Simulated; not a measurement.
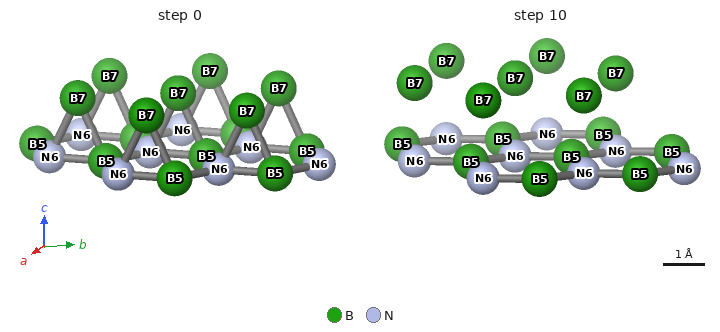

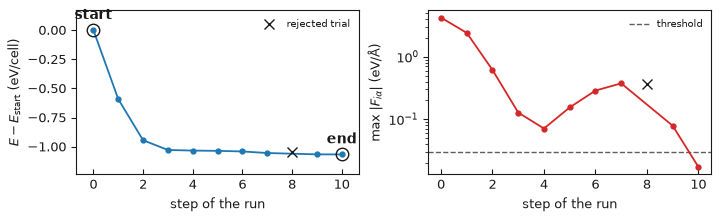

First and last geometry of a constrained relaxation of a slab of composition B4N3 (cut from the R3m phase), with the history of the run. The picture is a ball-and-stick view of the atoms within 4.2 Å of the atom that moves most (axes of the 3 × 3 repeat of the cell, outlined in the plane, without the vacuum), seen from a free direction.

Case: B put at a bridge B-N site. The slab is the (0 0 1) face of BN with B on it. 2 atoms are held fixed.

Theory: DFT PBE+D3(BJ), scalar-relativistic, plane waves, PAW.

Input file:
```yaml
crystal:
  lattice:
    - [2.5061138137, 0.0, 0.0]
    - [-1.2530569069, 2.1703582275, 0.0]
    - [0.0, 0.0, 25.5926876598]
  atoms:
    - { symbol: B, position: [0.6666666667, 0.3333333333, 0.3321261179] }
    - { symbol: "N", position: [0.3333333333, 0.6666666667, 0.3322402185] }
    - { symbol: B, position: [0.3333333333, 0.6666666667, 0.4620997201] }
    - { symbol: "N", position: [0.0, 0.0, 0.4621445588] }
    - { symbol: B, position: [0.0, 0.0, 0.5919331885] }
    - { symbol: "N", position: [0.6666666667, 0.3333333333, 0.5920079078] }
    - { symbol: B, position: [0.8333333333, 0.6666666667, 0.6513998724], spin: 1.0 }
basis:
  ecutwfc: 420
kpoints:
  mp_grid: { grid: [12, 12, 1] }
hamiltonian:
  xc: pbe
  dispersion: d3bj
scf:
  occupations: { method: gaussian, width: 0.05 }
output:
  forces: true
  eigenvalues: true
  populations: true
  write_density: true
  write_potential: true
  elf: true
  volumetric_format: npy
magnetization:
  spin_polarized: true
relax:
  adjacent_minimum: "off"
  f_tol: 0.03
  max_steps: 70
  constraints: [{ sites: [0, 1] }]
efield:
  axis: 3
  dipole_correction: true
  ramp_width: 0.04
```

Launched with:
```bash
dft run input.yaml --threads 1 --pin off --max-ram 2560MiB --backend cpu --events-out ev --progress --plain --runs-dir out
```

Read the history and describe the run.

Answer. It converged. B7 moves most: 0.68 Å at 61° to the normal (+c side). Largest moves by element: B 0.68 Å, N 0.16 Å. The lattice vectors keep their values. Among the contacts that change: B5–B7 1.685 → 2.356 Å, N6–B7 1.683 → 1.949 Å. Near contacts open: B5–B7 (1.69 → 2.36 Å). Over 9 accepted moves (10 points after the start) the energy falls by 1.067 eV per cell of the calculation. Largest force component left free by the constraints: 4.2 eV/Å at the start, 0.017 eV/Å at the end. The line search rejected the trial step at point 8 of the run, counted from 0. The program noted that the starting moments weren't kept.

Limits of the set-up: the periodic images lie only 2.5 Å apart, so the values are limited by the cell's size.

Cost: the PBE+D3(BJ) relaxation behind this (7 atoms in its input) took 11 min on one thread of Arm Neoverse V1, with a peak memory of 0.55 GiB. The host was shared, and the program was a development build.
